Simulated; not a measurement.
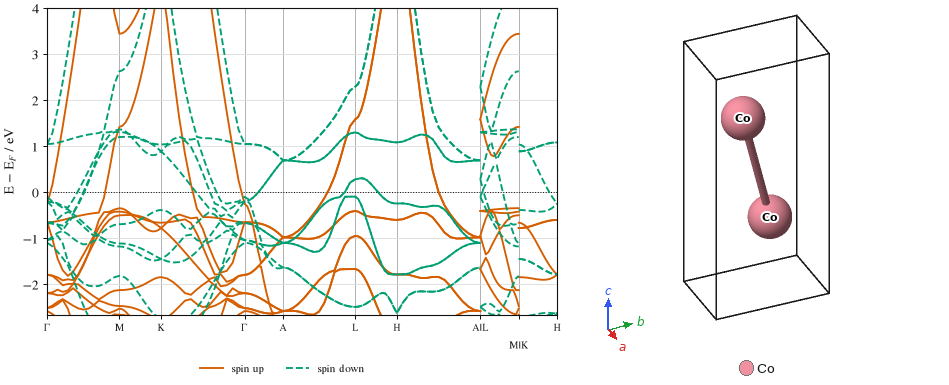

Band structure of hcp Co, space group P6_3/mmc (No. 194), 2 atoms in the cell (a = 2.472 Å, c = 4.021 Å (hexagonal axes)), beside the structure. Level of theory: LDA, built-in PAW, collinear spin, ferromagnetic start, no spin-orbit coupling, 12×12×7 k mesh, 420 eV cutoff, Fermi-Dirac smearing of 0.05 eV. Energies are counted from the Fermi level.

A metal: bands cross the Fermi level along this path. At M the nearest levels lie 0.35 eV below and 1.20 eV above the Fermi level.

The run ends ferromagnetic, with 3.09 μB a cell. The PAW data sets were made with another functional. The cell is at −15 GPa in this functional. Bands are joined in order of energy, so crossings between the computed points show as kinks or gaps.

The LDA band structure behind this (2 atoms in its input) took 6.8 s of wall time on 2 threads of Intel Xeon at 2.7 GHz, with a peak memory of 0.37 GiB. The host was shared, so the time is rough. The program was a development build.
